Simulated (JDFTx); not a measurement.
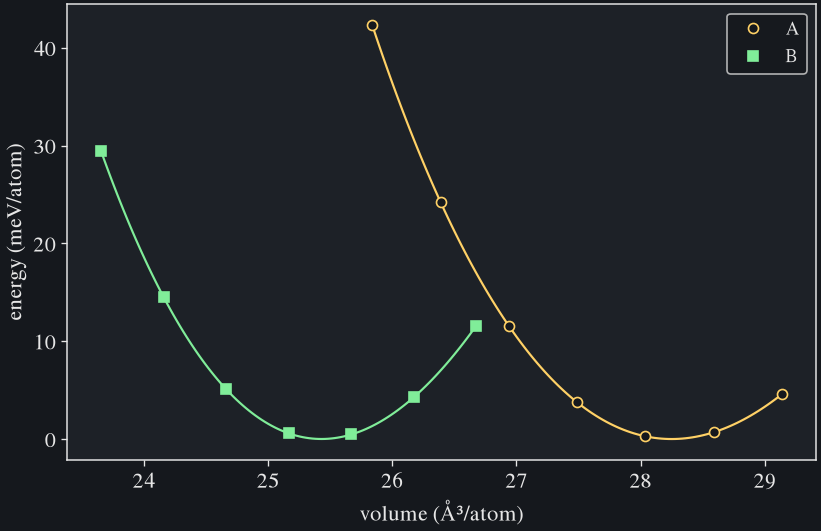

The figure compares two calculations of the energy against volume, each curve from its own zero. The first is for InAs, space group F-43m (No. 216).

The cell holds 2 atoms.

Method: plane-wave DFT, no spin polarisation; energies at scaled volumes of the given cell, shape and fractions fixed, counted from the fit's minimum, third-order Birch-Murnaghan fit (JDFTx 1.7.0 (patched build)). Level: PBEsol.

```
       setting                                value
        k mesh                                8×8×8
   occupations                          Fermi–Dirac
smearing width                              0.05 eV
    potentials  PseudoDojo SR PBEsol 0.4.1 standard
   wave cutoff                              1143 eV
density cutoff                              9143 eV
```

In the second, As is replaced by P on all its sites, which gives InP in the same structure. The second calculation uses wave cutoff 952.399 eV.

Which of A and B is the second calculation, and what did the change do?

B. The equilibrium volume falls from 28.25 to 25.43 Å³/atom (−10 %) and the bulk modulus rises from 55.8 to 66.5 GPa (+19 %).

V0 and the bulk modulus come from third-order Birch–Murnaghan fits.
